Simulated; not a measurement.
Input

```
crystal:
  lattice:
    - [0.0, 1.7566572351, 1.7566572351]
    - [1.7566572351, 0.0, 1.7566572351]
    - [1.7566572351, 1.7566572351, 0.0]
  atoms:
    - { symbol: Co, position: [0.0, 0.0, 0.0] }
kpoints:
  mp_grid: { grid: [18, 18, 18] }
scf:
  occupations: { method: fermi_dirac, width: 0.05 }
hamiltonian:
  xc: pbe
  pseudopotentials: { kind: paw }
output:
  forces: true
  stress: true
  eigenvalues: true
  efg: { contact_densities: true }
  write_density: true
  write_potential: true
  elf: true
  volumetric_format: npy
```

Launched as:

```sh
dft run input.yaml --threads 1 --pin off --max-ram 3072MiB --backend cpu --events-out ev --progress --plain --runs-dir out
```

Below, planes, directions and counts refer to the conventional cell (a = 3.51 Å, b = 3.51 Å, c = 3.51 Å, α = 90.00°, β = 90.00°, γ = 90.00°).

Space group Fm-3m; a cell that goes back to a database of computed crystals (as listed there, or changed since), not necessarily the ambient phase; computed pressure about −11 GPa in this cell; computed without spin polarisation.

Computed with DFT, PBE, PAW with the program's default frozen-core files, scalar-relativistic.

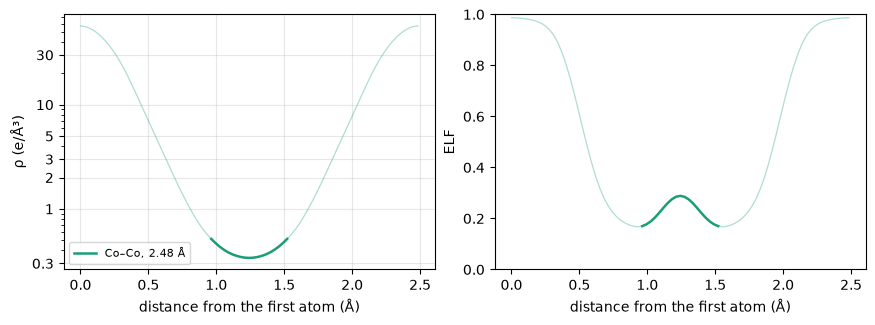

Co. Valence pseudo-density and electron localisation function along straight lines between neighbouring atoms. Thin, pale parts lie inside the atomic spheres.

Core electrons are frozen (PAW), and the valence fields are smoothed inside the atomic spheres.

What can be read from the curves?

Answer. Co–Co (2.48 Å): ρ at the midpoint is about 0.34 e/Å³; the ELF is about 0.30 at the midpoint; no localised pair shows between them.

Time and hardware: the run behind this took 3.3 s on one thread of Arm Neoverse V1. The host was shared with other jobs. The program was a development build.
